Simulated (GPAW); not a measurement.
# LaSe (Fm-3m) in GPAW: notebook

The runs below take LaSe through single point, with PBE.

Everything below comes from runs of GPAW 26.7.0. Logs are shortened: lines on timing, memory, paths and dates and some standing lists are left out, and cuts for length are marked. The log counts tension as positive stress, the text compression.

**1. The crystal as given**

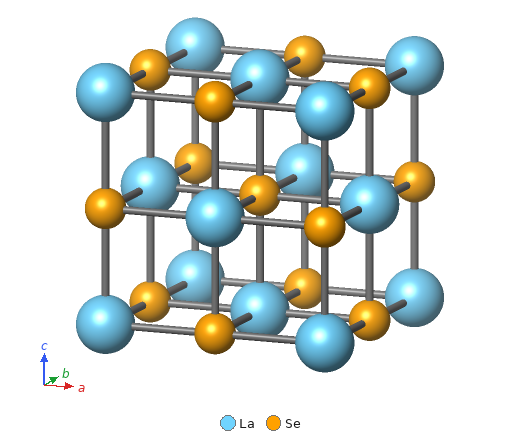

The structure, seen slightly off an axis (lanthanum blue, selenium orange).

**2. Single point, PBE**

run.py reads:

```python
from ase.dft.bandgap import bandgap
from ase.io import read, write
from ase.units import GPa
from gpaw import GPAW, PW

atoms = read('LaSe.xyz')

calc = GPAW(mode=PW(800),
            xc='PBE',
            kpts={'size': (8, 8, 8), 'gamma': True},
            occupations={'name': 'methfessel-paxton', 'order': 0, 'width': 0.028999999999999998},
            nbands=21,
            convergence={'density': 1e-05, 'energy': 1e-05},
            maxiter=150,
            txt='gpaw.txt')
atoms.calc = calc
energy = atoms.get_potential_energy()
forces = atoms.get_forces()
stress = atoms.get_stress()
calc.write('gs.gpw')
write('result.traj', atoms)
print(f'Energy: {energy:.6f} eV')
print('Forces (eV/A):')
print(forces.round(4))
print('Stress (GPa):', (stress / GPa).round(3))
print('Fermi level:', round(calc.get_fermi_level(), 4), 'eV')
print(f'Gap: {bandgap(calc)[0]:.4f} eV, direct: {bandgap(calc, direct=True)[0]:.4f} eV')
```

LaSe.xyz reads:

```xyz
2
Lattice="0.0000000000 3.0300000000 3.0300000000 3.0300000000 0.0000000000 3.0300000000 3.0300000000 3.0300000000 0.0000000000" Properties=species:S:1:pos:R:3 pbc="T T T"
La     0.0000000000      0.0000000000      0.0000000000
Se     3.0300000000      3.0300000000      3.0300000000
```

Potentials or basis: GPAW PAW data sets (gpaw-data 1.2.1), pw.

Command:

```console
OMP_NUM_THREADS=1 python run.py
```

gpaw.txt:

```text
__  _  _
 | _ |_)|_||  |
 |__||  | ||/\| - 26.7.0

Input parameters:
  mode=PW(ecut=800.0),
  convergence={'density': 1e-05, 'energy': 1e-05},
  kpts=MonkhorstPack(size=(8, 8, 8), gamma=True),
  maxiter=150,
  nbands=21,
  occupations=Occupations(name='methfessel-paxton', order=0, width=0.028999999999999998),
  xc=XC(name='PBE')

Diagonalizing LCAO Hamiltonian
Converting LCAO to pw mode

                Se

       La

Atoms  # Å, Bohr magnetons
|   | symbol |        x |        y |        z |    initial magnetic moments |
|---|--------|----------|----------|----------|-----------------------------|
| 0 |     La | 0.000000 | 0.000000 | 0.000000 | ( 0.0000,  0.0000,  0.0000) |
| 1 |     Se | 3.030000 | 3.030000 | 3.030000 | ( 0.0000,  0.0000,  0.0000) |

Unit cell  # Å
| periodic |        x |        y |        z |  lengths |    angles |
|----------|----------|----------|----------|----------|-----------|
|      yes | 0.000000 | 3.030000 | 3.030000 | 4.285067 | 60.000000 |
|      yes | 3.030000 | 0.000000 | 3.030000 | 4.285067 | 60.000000 |
|      yes | 3.030000 | 3.030000 | 0.000000 | 4.285067 | 60.000000 |

Number of symmetries: 48
Symmetry operations  # r_c * U_cc + t_c -> r_c
|    | kind |            matrix            |
|----|------|------------------------------|
|  0 |  σ   |  1, 0, 0,  1, 0,-1,  1,-1, 0 |
|  1 |  C2  |  1, 0, 0,  1,-1, 0,  1, 0,-1 |
|  2 |  E   |  1, 0, 0,  0, 1, 0,  0, 0, 1 |
|  3 |  σ   |  1, 0, 0,  0, 0, 1,  0, 1, 0 |
|  4 |  C4  |  1, 0,-1,  1, 0, 0,  1,-1, 0 |
|  5 |  S6  |  1, 0,-1,  1,-1, 0,  1, 0, 0 |
|  6 |  σ   |  1, 0,-1,  0, 1,-1,  0, 0,-1 |
|  7 |  C3  |  1, 0,-1,  0, 0,-1,  0, 1,-1 |
|  8 |  S6  |  1,-1, 0,  1, 0, 0,  1, 0,-1 |
|  9 |  C4  |  1,-1, 0,  1, 0,-1,  1, 0, 0 |
| 10 |  C3  |  1,-1, 0,  0,-1, 1,  0,-1, 0 |
| 11 |  σ   |  1,-1, 0,  0,-1, 0,  0,-1, 1 |
| 12 |  σ   |  0, 1, 0,  1, 0, 0,  0, 0, 1 |
| 13 |  C4  |  0, 1, 0,  0, 1,-1, -1, 1, 0 |
| 14 |  C3  |  0, 1, 0,  0, 0, 1,  1, 0, 0 |
| 15 |  S6  |  0, 1, 0, -1, 1, 0,  0, 1,-1 |
| 16 |  C2  |  0, 1,-1,  1, 0,-1,  0, 0,-1 |
| 17 |  σ   |  0, 1,-1,  0, 1, 0, -1, 1, 0 |
| 18 |  S4  |  0, 1,-1,  0, 0,-1,  1, 0,-1 |
| 19 |  C4  |  0, 1,-1, -1, 1, 0,  0, 1, 0 |
| 20 |  C3  |  0, 0, 1,  1, 0, 0,  0, 1, 0 |
| 21 |  σ   |  0, 0, 1,  0, 1, 0,  1, 0, 0 |
| 22 |  S6  |  0, 0, 1,  0,-1, 1, -1, 0, 1 |
| 23 |  C4  |  0, 0, 1, -1, 0, 1,  0,-1, 1 |
| 24 |  S4  |  0, 0,-1,  1, 0,-1,  0, 1,-1 |
| 25 |  C3  |  0, 0,-1,  0, 1,-1,  1, 0,-1 |
| 26 |  C2  |  0, 0,-1,  0,-1, 0, -1, 0, 0 |
| 27 |  S6  |  0, 0,-1, -1, 0, 0,  0,-1, 0 |
| 28 |  S4  |  0,-1, 1,  1,-1, 0,  0,-1, 0 |
| 29 |  C4  |  0,-1, 1,  0, 0, 1, -1, 0, 1 |
| 30 |  C2  |  0,-1, 1,  0,-1, 0,  1,-1, 0 |
| 31 |  σ   |  0,-1, 1, -1, 0, 1,  0, 0, 1 |
| 32 |  C3  |  0,-1, 0,  1,-1, 0,  0,-1, 1 |
| 33 |  S6  |  0,-1, 0,  0, 0,-1, -1, 0, 0 |
| 34 |  S4  |  0,-1, 0,  0,-1, 1,  1,-1, 0 |
| 35 |  C2  |  0,-1, 0, -1, 0, 0,  0, 0,-1 |
| 36 |  C2  | -1, 1, 0,  0, 1, 0,  0, 1,-1 |
| 37 |  S6  | -1, 1, 0,  0, 1,-1,  0, 1, 0 |
| 38 |  S4  | -1, 1, 0, -1, 0, 1, -1, 0, 0 |
| 39 |  C3  | -1, 1, 0, -1, 0, 0, -1, 0, 1 |
| 40 |  S6  | -1, 0, 1,  0, 0, 1,  0,-1, 1 |
| 41 |  C2  | -1, 0, 1,  0,-1, 1,  0, 0, 1 |
| 42 |  C3  | -1, 0, 1, -1, 1, 0, -1, 0, 0 |
| 43 |  S4  | -1, 0, 1, -1, 0, 0, -1, 1, 0 |
| 44 |  C2  | -1, 0, 0,  0, 0,-1,  0,-1, 0 |
| 45 |  i   | -1, 0, 0,  0,-1, 0,  0, 0,-1 |
| 46 |  σ   | -1, 0, 0, -1, 1, 0, -1, 0, 1 |
| 47 |  C2  | -1, 0, 0, -1, 0, 1, -1, 1, 0 |

BZ-sampling:
  Number of BZ points: 512
  Number of IBZ points: 29

  Monkhorst-Pack size: [8, 8, 8]
  Monkhorst-Pack shift: [0.0625, 0.0625, 0.0625]

K-points  # in reciprocal-cell coordinates
|     |                                coordinates |     weight |
|-----|--------------------------------------------|------------|
|   0 | (  0.00000000,   0.00000000,   0.00000000) | 0.00195312 |
|   1 | (  0.12500000,   0.12500000,   0.00000000) | 0.01171875 |
|   2 | (  0.12500000,   0.12500000,   0.12500000) | 0.01562500 |
|   3 | (  0.25000000,   0.12500000,   0.12500000) | 0.02343750 |
|   4 | (  0.25000000,   0.25000000,   0.00000000) | 0.01171875 |
|   5 | (  0.25000000,   0.25000000,   0.12500000) | 0.04687500 |
|   6 | (  0.25000000,   0.25000000,   0.25000000) | 0.01562500 |
|   7 | (  0.37500000,   0.25000000,  -0.37500000) | 0.04687500 |
|   8 | (  0.37500000,   0.25000000,   0.12500000) | 0.04687500 |
|   9 | (  0.37500000,   0.25000000,   0.25000000) | 0.04687500 |
| ... |                                            |            |
|  28 | (  0.50000000,   0.50000000,   0.50000000) | 0.00781250 |

Plane wave coefficients: 2884
Cutoff: 800.0 eV

Spin-components: 1 (collinear spins)
Bands:           21
Projectors:      13
Spin-degeneracy: 2
Datatype:        complex128

Parallelization:
  kpt:    1
  domain: 1
  band:   1

Density:
  Valence electrons: 17.0
  Components: 1
  Grid points: [28 28 28]
  Charge: 0.0  # |e|

Potential:
  Grid points: [28 28 28]

species:
  La:
    name:    Lanthanum
    Z:       57.0
    valence: 11
    core:    46
    charge:  0.0  # [|e|]
    compensation charges:
      type: gauss
      rc: 0.35  # [Å]
      lmax: 2
    cutoffs:
      filter: 1.17  # [Å]
      core: 2.19  # [Å]
    projectors
    | kind |    occ | energy [eV] | rcut [Å] |
    |------|--------|-------------|----------|
    |   5s |  2.000 |     -38.923 |    1.164 |
    |   6s |  2.000 |      -3.679 |    1.164 |
    |   5p |  6.000 |     -22.400 |    1.164 |
    |   6p |  0.000 |      -1.352 |    1.164 |
    |   5d |  1.000 |      -3.090 |    1.164 |
    |   4f |  0.000 |      -4.340 |    1.164 |
    |    d |        |      24.122 |    1.164 |
    |    f |        |      22.872 |    1.164 |

    Using partial waves for La as LCAO basis

  Se:
    name:    Selenium
    Z:       34.0
    valence: 6
    core:    28
    charge:  0.0  # [|e|]
    compensation charges:
      type: gauss
      rc: 0.27  # [Å]
      lmax: 2
    cutoffs:
      filter: 1.77  # [Å]
      core: 2.67  # [Å]
    projectors
    | kind |    occ | energy [eV] | rcut [Å] |
    |------|--------|-------------|----------|
    |   4s |  2.000 |     -17.277 |    0.847 |
    |   4p |  4.000 |      -6.512 |    1.005 |
    |    s |        |       9.935 |    0.847 |
    |    p |        |      20.699 |    1.005 |
    |    d |        |       0.000 |    0.847 |

    Using partial waves for Se as LCAO basis

Reference energy: -297216.654852  # eV

eigensolver:
  PPCG
  Converge bands: occupied
  niter=2

density mixing:
  MSR1-Mixer
  Pratt-step length: 0.05
  Maximum mixing coefficient: 0.75
  Old densities: 10
  SVD Regularization: 0.005
  Good broyden scale: 1.0
  Trust region scale: 1.0
  Backstep threshold: 4.0
  History deletion threshold: 6.0
  Fourier metric: weight=20.0, sigma=0.015

occupation numbers:
  Methfessel-Paxton:
    width: 0.0290  # eV
    order: 0

poisson solver:
  ecut: 6400.0  # eV

xc functional:
  name: PBE with 2 nearest neighbor stencil

convergence criteria:
- Maximum integral of absolute [dens]ity change: 1e-05 electrons / valence electron
- Maximum [total energy] change in last 3 cyles: 1e-05 eV / valence electron
- Maximum integral of absolute [eigenst]ate change: 4e-08 eV^2 / valence electron
maximum number of iterations: 150

SCF iterations
|iter     | |      energy | eigst |  dens |
|---------|-|-------------|-------|-------|
|iter:   1| |  -12.227287 | -0.44 |       |
|iter:   2| |  -12.216136 | -2.61 | -1.32 |
|iter:   3| |  -12.191385 | -1.88 | -1.35 |
|iter:   4| |  -12.192408 | -3.07 | -1.93 |
|iter:   5| |  -12.192106 | -3.71 | -2.25 |
|iter:   6| |  -12.192142 | -4.96 | -3.02 |
|iter:   7| |  -12.192143c| -6.69 | -3.65 |
|iter:   8| |  -12.192143c| -7.69c| -4.56 |
|iter:   9| |  -12.192143c| -8.02c| -4.99 |
|iter:  10| |  -12.192143c| -8.60c| -6.00c|

Converged in 10 steps
Energy contributions relative to reference atoms: (reference = -297216.654852)

Energy contributions:
  Kinetic:          24.402949
  Coulomb:         -21.238726
  Zero:             -0.597651
  External:          0.000000
  Xc:              -14.758355
  Entropy:          -0.000721
  Spinorbit:         0.000000
  ----------------------------
  Free energy:     -12.192503
  Extrapolated:    -12.192143

dipole moment: (-38.667906, -38.667906, -38.667906)  # |e|*Ang

Fermi level: 10.164
Eigenvalues  # (at kpt = [0.000, 0.000, 0.000])
| band index |      eig [eV] | occ [0-2] |
|------------|---------------|-----------|
|          0 |       -23.127 |     2.000 |
|          1 |        -6.712 |     2.000 |
|          2 |        -6.712 |     2.000 |
|          3 |        -6.712 |     2.000 |
|          4 |        -3.992 |     2.000 |
|          5 |         7.203 |     2.000 |
[... 8 lines left out ...]
|         14 |        11.366 |     0.000 |
|         15 |        11.962 |     0.000 |
|        ... |               |           |
|         20 |        12.410 |     0.000 |

No gap
No difference between direct/indirect transitions

Forces  # eV/Ang
|        x |        y |       z |
|----------|----------|---------|
| -0.00000 | -0.00000 | 0.00000 |  # La   0
|  0.00000 |  0.00000 | 0.00000 |  # Se   1

Stress tensor  # eV/Ang^3
|         x |         y |         z |
|-----------|-----------|-----------|
| -0.010875 | -0.000000 | -0.000000 |
| -0.000000 | -0.010875 |  0.000000 |
| -0.000000 |  0.000000 | -0.010875 |

# Writing to gs.gpw (mode='')
```

Wall time 35 s (1 thread of Arm Neoverse V1, shared host); peak memory 0.22 GiB.

What came out:

* Free energy: -12.1925 eV
* Pressure: 1.7 GPa
* Band gap on the k mesh: none (metal or under the smearing width)

Levels at points of the mesh, in eV from the Fermi level:
```tsv
k point	band 5	band 6	band 7	band 8	band 9	band 10	band 11	band 12
(0.00, 0.00, 0.00)	-14.16	-2.96	-2.96	-2.96	0.10	0.10	0.10	0.99
(0.50, 0.50, 0.00)	-13.99	-3.75	-3.15	-3.15	-1.79	1.50	1.50	1.60
(0.50, 0.50, 0.50)	-12.83	-5.65	-4.50	-4.50	0.98	1.35	1.35	1.65
```

Caveat: one-centre terms of the f shell are cut off; an odd number of electrons without spin polarisation forces a metal; a magnetic or distorted state may lie lower. The run has no spin-orbit coupling, so splittings on La are missing.

**3. Single point, PBE**

Edit run.py of step 2 so:

```diff
@@ -5,3 +5,3 @@
 
-atoms = read('LaSe.xyz')
+atoms = read('POSCAR')
 
@@ -10,3 +10,3 @@
             kpts={'size': (8, 8, 8), 'gamma': True},
-            occupations={'name': 'methfessel-paxton', 'order': 0, 'width': 0.028999999999999998},
+            occupations={'name': 'methfessel-paxton', 'order': 0, 'width': 0.03},
             nbands=21,
```

POSCAR reads:

```
LaSe
1.0
    0.0000000000      3.0300000000      3.0300000000
    3.0300000000      0.0000000000      3.0300000000
    3.0300000000      3.0300000000      0.0000000000
La Se
1 1
Direct
    0.0000000000      0.0000000000      0.0000000000
    0.5000000000      0.5000000000      0.5000000000
```

Potentials or basis: GPAW PAW data sets (gpaw-data 1.2.1), pw.

Command:

```console
OMP_NUM_THREADS=1 python run.py
```

gpaw.txt:

```text
__  _  _
 | _ |_)|_||  |
 |__||  | ||/\| - 26.7.0

Input parameters:
  mode=PW(ecut=800.0),
  convergence={'density': 1e-05, 'energy': 1e-05},
  kpts=MonkhorstPack(size=(8, 8, 8), gamma=True),
  maxiter=150,
  nbands=21,
  occupations=Occupations(name='methfessel-paxton', order=0, width=0.03),
  xc=XC(name='PBE')

Diagonalizing LCAO Hamiltonian
Converting LCAO to pw mode

                Se

       La

Atoms  # Å, Bohr magnetons
|   | symbol |        x |        y |        z |    initial magnetic moments |
|---|--------|----------|----------|----------|-----------------------------|
| 0 |     La | 0.000000 | 0.000000 | 0.000000 | ( 0.0000,  0.0000,  0.0000) |
| 1 |     Se | 3.030000 | 3.030000 | 3.030000 | ( 0.0000,  0.0000,  0.0000) |

Unit cell  # Å
| periodic |        x |        y |        z |  lengths |    angles |
|----------|----------|----------|----------|----------|-----------|
|      yes | 0.000000 | 3.030000 | 3.030000 | 4.285067 | 60.000000 |
|      yes | 3.030000 | 0.000000 | 3.030000 | 4.285067 | 60.000000 |
|      yes | 3.030000 | 3.030000 | 0.000000 | 4.285067 | 60.000000 |

Number of symmetries: 48
Symmetry operations  # r_c * U_cc + t_c -> r_c
|    | kind |            matrix            |
|----|------|------------------------------|
|  0 |  σ   |  1, 0, 0,  1, 0,-1,  1,-1, 0 |
|  1 |  C2  |  1, 0, 0,  1,-1, 0,  1, 0,-1 |
|  2 |  E   |  1, 0, 0,  0, 1, 0,  0, 0, 1 |
|  3 |  σ   |  1, 0, 0,  0, 0, 1,  0, 1, 0 |
|  4 |  C4  |  1, 0,-1,  1, 0, 0,  1,-1, 0 |
|  5 |  S6  |  1, 0,-1,  1,-1, 0,  1, 0, 0 |
|  6 |  σ   |  1, 0,-1,  0, 1,-1,  0, 0,-1 |
|  7 |  C3  |  1, 0,-1,  0, 0,-1,  0, 1,-1 |
|  8 |  S6  |  1,-1, 0,  1, 0, 0,  1, 0,-1 |
[... 170 lines left out ...]
- Maximum [total energy] change in last 3 cyles: 1e-05 eV / valence electron
- Maximum integral of absolute [eigenst]ate change: 4e-08 eV^2 / valence electron
maximum number of iterations: 150

SCF iterations
|iter     | |      energy | eigst |  dens |
|---------|-|-------------|-------|-------|
|iter:   1| |  -12.227287 | -0.44 |       |
|iter:   2| |  -12.216136 | -2.61 | -1.32 |
|iter:   3| |  -12.191387 | -1.88 | -1.35 |
|iter:   4| |  -12.192409 | -3.07 | -1.93 |
|iter:   5| |  -12.192107 | -3.71 | -2.25 |
|iter:   6| |  -12.192143 | -4.96 | -3.02 |
|iter:   7| |  -12.192144c| -6.68 | -3.65 |
|iter:   8| |  -12.192144c| -7.69c| -4.56 |
|iter:   9| |  -12.192144c| -8.02c| -4.99 |
|iter:  10| |  -12.192144c| -8.60c| -6.00c|

Converged in 10 steps
Energy contributions relative to reference atoms: (reference = -297216.654852)

Energy contributions:
  Kinetic:          24.403287
  Coulomb:         -21.238919
  Zero:             -0.597664
  External:          0.000000
  Xc:              -14.758462
  Entropy:          -0.000770
  Spinorbit:         0.000000
  ----------------------------
  Free energy:     -12.192529
  Extrapolated:    -12.192144

dipole moment: (-38.667892, -38.667892, -38.667892)  # |e|*Ang

Fermi level: 10.164
Eigenvalues  # (at kpt = [0.000, 0.000, 0.000])
| band index |      eig [eV] | occ [0-2] |
|------------|---------------|-----------|
|          0 |       -23.127 |     2.000 |
|          1 |        -6.712 |     2.000 |
|          2 |        -6.712 |     2.000 |
|          3 |        -6.712 |     2.000 |
|          4 |        -3.992 |     2.000 |
|          5 |         7.203 |     2.000 |
[... 8 lines left out ...]
|         14 |        11.366 |     0.000 |
|         15 |        11.962 |     0.000 |
|        ... |               |           |
|         20 |        12.410 |     0.000 |

No gap
No difference between direct/indirect transitions

Forces  # eV/Ang
|       x |       y |        z |
|---------|---------|----------|
| 0.00000 | 0.00000 | -0.00000 |  # La   0
| 0.00000 | 0.00000 | -0.00000 |  # Se   1

Stress tensor  # eV/Ang^3
|         x |         y |         z |
|-----------|-----------|-----------|
| -0.010876 |  0.000000 |  0.000000 |
|  0.000000 | -0.010876 |  0.000000 |
|  0.000000 |  0.000000 | -0.010876 |

# Writing to gs.gpw (mode='')
```

Run time: 35 s. Hardware: 1 thread of Arm Neoverse V1, shared host; peak memory 0.22 GiB.

What came out:

* Free energy: -12.1925 eV
* Pressure: 1.7 GPa
* Band gap on the k mesh: none (metal or under the smearing width)

Levels at points of the mesh, in eV from the Fermi level:
| k point | band 4 | band 5 | band 6 | band 7 | band 8 | band 9 | band 10 | band 11 | band 12 | band 13 |
| --- | --- | --- | --- | --- | --- | --- | --- | --- | --- | --- |
| (0.00, 0.00, 0.00) | -16.88 | -14.16 | -2.96 | -2.96 | -2.96 | 0.10 | 0.10 | 0.10 | 0.99 | 0.99 |
| (0.50, 0.50, 0.00) | -17.08 | -13.99 | -3.75 | -3.15 | -3.15 | -1.79 | 1.50 | 1.50 | 1.60 | 1.60 |
| (0.50, 0.50, 0.50) | -16.91 | -12.83 | -5.65 | -4.50 | -4.50 | 0.98 | 1.35 | 1.35 | 1.65 | 1.65 |

Caveat: one-centre terms of the f shell are cut off; an odd number of electrons without spin polarisation forces a metal; a magnetic or distorted state may lie lower. Spin-orbit coupling is left out, which matters for the levels of La.

**4. Single point, PBE**

Edit run.py of step 3 so:

```diff
@@ -10,3 +10,3 @@
             kpts={'size': (8, 8, 8), 'gamma': True},
-            occupations={'name': 'methfessel-paxton', 'order': 0, 'width': 0.03},
+            occupations={'name': 'methfessel-paxton', 'order': 0, 'width': 0.05},
             nbands=21,
```

POSCAR is that of step 3.

Command:

```console
OMP_NUM_THREADS=1 python run.py
```

Run time: 35 s. Hardware: 1 thread of Arm Neoverse V1, shared host; peak memory 0.22 GiB.

The run converged. Its results:

```yaml
Free_energy: -12.1932 eV
Pressure: 1.7 GPa
Band_gap_on_the_k_mesh: none (metal or under the smearing width)
```

Levels at points of the mesh, in eV from the Fermi level:
```
           k point  band 5  band 6  band 7  band 8  band 9  band 10  band 11  band 12
(0.00, 0.00, 0.00)  -14.15   -2.96   -2.96   -2.96    0.10     0.10     0.10     0.99
(0.50, 0.50, 0.00)  -13.99   -3.75   -3.14   -3.14   -1.79     1.50     1.50     1.61
(0.50, 0.50, 0.50)  -12.83   -5.65   -4.49   -4.49    0.98     1.35     1.35     1.65
```

Caveat: one-centre terms of the f shell are cut off; an odd number of electrons without spin polarisation forces a metal; a magnetic or distorted state may lie lower.

**5. The runs side by side**

| smearing | gap on the mesh (eV) | pressure (GPa) |
| --- | --- | --- |
| gaussian 0.029 eV | none | 1.7 |
| gaussian 0.03 eV | none | 1.7 |
| gaussian 0.05 eV | none | 1.7 |

Alike in all rows: task single point; level PBE; potentials or basis GPAW PAW data sets (gpaw-data 1.2.1), pw; no spin polarisation; cell as given; k mesh 8 × 8 × 8; cutoff (eV) 800.

Every run on the cell as given and a fine mesh finds a metal.

Caveats: one-centre terms of the f shell are cut off; an odd number of electrons without spin polarisation forces a metal; a magnetic or distorted state may lie lower.

Absolute energies hang on the potentials; compare differences alone.
